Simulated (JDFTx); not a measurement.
**Energy of TaC along an even scaling of the cell**

System: TaC (Fm-3m, 2 atoms in the cell).
Method: Kohn-Sham DFT of a periodic cell, PBEsol, PseudoDojo-SR-PBEsol-0.4.1-standard, no spin polarisation (JDFTx 1.7.0 (patched build)).

The 7 runs differ only in the geometry, by an even scaling of the cell at fixed fractional positions. The structure derives from an entry of the Crystallography Open Database.

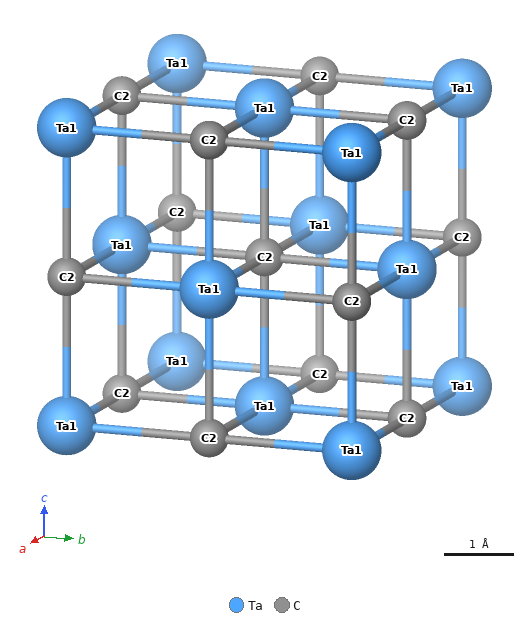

Figure 1. The structure of run 4 (ball-and-stick view of the cell 4 times as large as that of the calculation, set on its symmetry axes, seen slightly off an axis; atoms are numbered from 1 in the order of the input). An atom can appear more than once, as a periodic image.

**Input of run 4**
```
lattice \
    0.0000000000     4.2008611750     4.2008611750 \
    4.2008611750     0.0000000000     4.2008611750 \
    4.2008611750     4.2008611750     0.0000000000
coords-type Lattice
ion Ta     0.0000000000     0.0000000000     0.0000000000 1
ion C      0.5000000000     0.5000000000     0.5000000000 1

ion-species pseudo/Ta.upf
ion-species pseudo/C.upf
elec-cutoff 41 328
elec-ex-corr gga-PBEsol
kpoint-folding 10 10 10
elec-smearing Fermi 0.0018374661
elec-n-bands 14
electronic-SCF nIterations 100 energyDiffThreshold 1e-09
electronic-minimize nIterations 30 energyDiffThreshold 1e-7
forces-output-coords Cartesian

dump-name run.$VAR
dump End Ecomponents EigStats BandEigs Kpoints Forces Stress
```

Command:
```bash
jdftx -c 1 -i TaC.in -o TaC.out
```

Lattice vectors (Å) and fractional positions of run 4:
```
   0.000000    2.223000    2.223000
   2.223000    0.000000    2.223000
   2.223000    2.223000    0.000000
Ta  0.000000  0.000000  0.000000
C   0.500000  0.500000  0.500000
```

Run 3 differs from it as follows:
```diff
-    0.0000000000     4.2008611750     4.2008611750 \
-    4.2008611750     0.0000000000     4.2008611750 \
-    4.2008611750     4.2008611750     0.0000000000
+    0.0000000000     4.1726666264     4.1726666264 \
+    4.1726666264     0.0000000000     4.1726666264 \
+    4.1726666264     4.1726666264     0.0000000000
```

**Results, with one run withheld**

```csv
run,volume per atom (Å³),"free energy per atom, from the lowest run given (meV)",pressure (GPa)
1,10.326,39.73,22.05
2,10.546,15.48,13.32
3,10.766,?,?
4,10.985,0.00,−1.64
5,11.205,6.63,−8.04
6,11.425,21.57,−13.79
7,11.645,44.03,−18.98
```

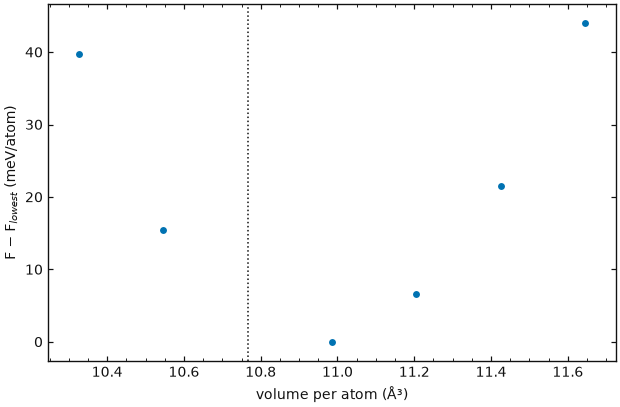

Figure 2. Free energy per atom of the runs given; the dotted line marks run 3.

Estimate the energy of run 3 from the others.

A cubic polynomial in V^(−2/3) (the Birch–Murnaghan form), fitted to the 6 runs given, misses them by at most 0.01 meV per atom. With x = V^(−2/3) − 0.20211 Å⁻², it reads F = 0.25377 − 1118.5 x + 6.3766e+05 x² + 2.894e+05 x³ (meV per atom). At run 3 it gives 2.62 meV per atom, and the run itself gives 2.62. The slope of the fit gives a pressure −dF/dV of 5.50 GPa there, and the run prints 5.45 GPa. The two needn't agree exactly: the fit is approximate, and the printed stress is taken on a finite basis. The fit has its minimum at 10.935 Å³ per atom, where V d²F/dV² gives 343 GPa: the bulk modulus at this level, since symmetry fixes the shape and the positions.

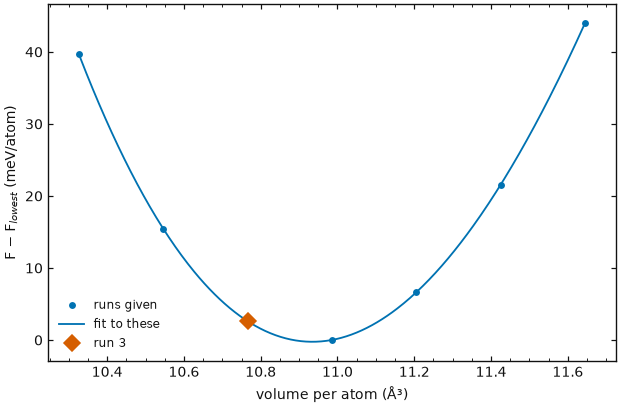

Figure 3. The fit and the withheld run.

**Some lines of the output (run 3)**
```
[...]
unit cell volume = 145.302
     Etot =      -64.8944881188671729
        F =      -64.8945718994755367
	HOMO-LUMO gap: +0.007599
	Optical gap  : +0.030738 at state 2 ( [ +0.000000 +0.000000 +0.200000 ] spin 0 )
```

Notes: Spin–orbit coupling is left out, which matters for Ta.

Time and hardware: 7 timed runs behind this (PBEsol equation of state; inputs of 2 atoms) took 88 to 97 s of wall time each (median 93 s), on one thread of Arm Neoverse N1. The hosts were shared with other jobs, which can slow a run.
